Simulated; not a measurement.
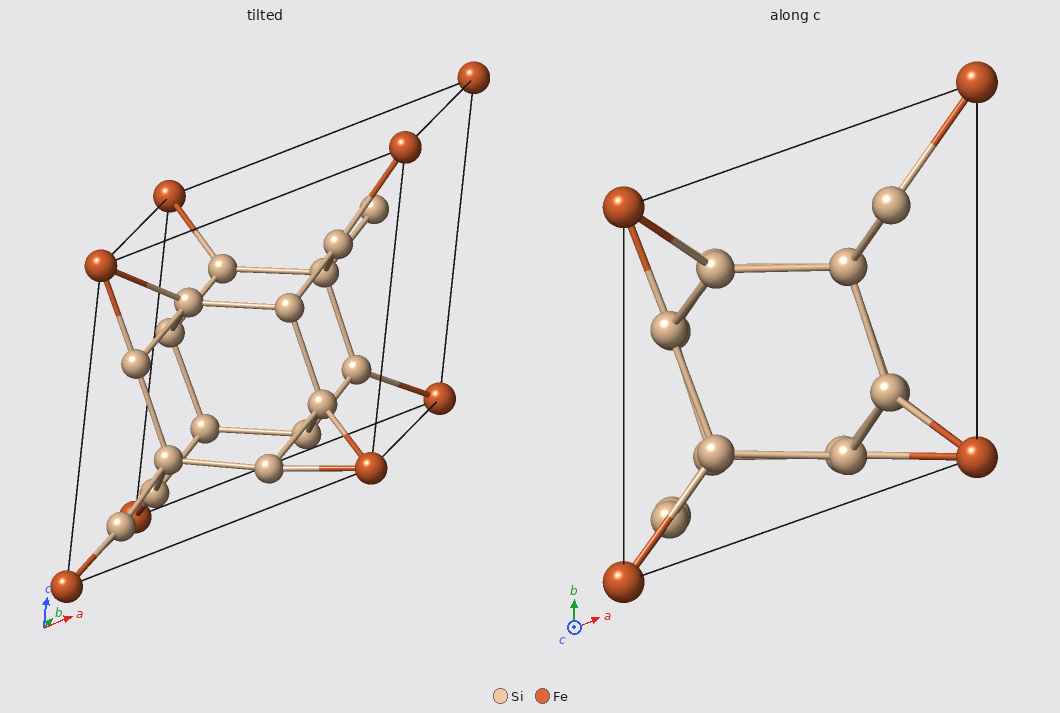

A ball-and-stick rendering, viewed slightly off an axis and along the c axis. The simulation cell is drawn as a box.

Notes on the structure:

Its composition is FeSi16. There is no symmetry operation other than the lattice translations (P1). The cell has 17 atoms, namely 1 Fe, 16 Si. The coordination shell of Fe holds ten Si. The bonds build a three-dimensional framework.

Provenance: a structure listed in the Materials Project, repeated into a supercell with a point defect put in. Later steps of the study changed the cell or its atoms. The atoms were relaxed in a fixed cell with DFT PBEsol, scalar-relativistic, plane waves, PAW.

The PBEsol relaxation behind this (17 atoms in its input) needed 1.8 min (wall time) on 4 threads of AMD EPYC 7B13 (Zen 3), with a peak memory of 1.1 GiB. The host was shared, and the program was a development build.
